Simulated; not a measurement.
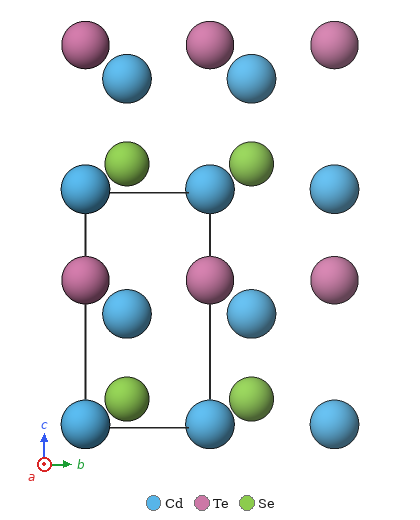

The picture looks along a close-packed row of the hexagonal mesh; c points upwards. Every atom sits on one of the three columns of the mesh; call them A, B, C in the order in which they first turn up. The sequence starts with the first layer at or above the cell's origin.

System Cd₂TeSe (space group P3m1, No. 156); source of the atomic positions: the geometry relaxed with DFT, PBE, plane waves, PAW.

Read off the stacking sequence over one period.

Answer. Cd(A) – Se(B) – Cd(B) – Te(A) (four layers in 7.41 Å).

How are the Se and Te layers alone stacked?

Answer. Se and Te layers alone: BA, the hexagonal close-packed type.

Which positions between or in the Se and Te layers do the other atoms fill?

Answer. Cd: two tetrahedral sites in each hexagonal cell.

Time and hardware: a run of the PBE relaxation behind this (4 atoms in its input) took 23 s on 2 threads of Arm Neoverse V1, with a peak memory of 0.45 GiB. The host was shared, and the program was a development build.
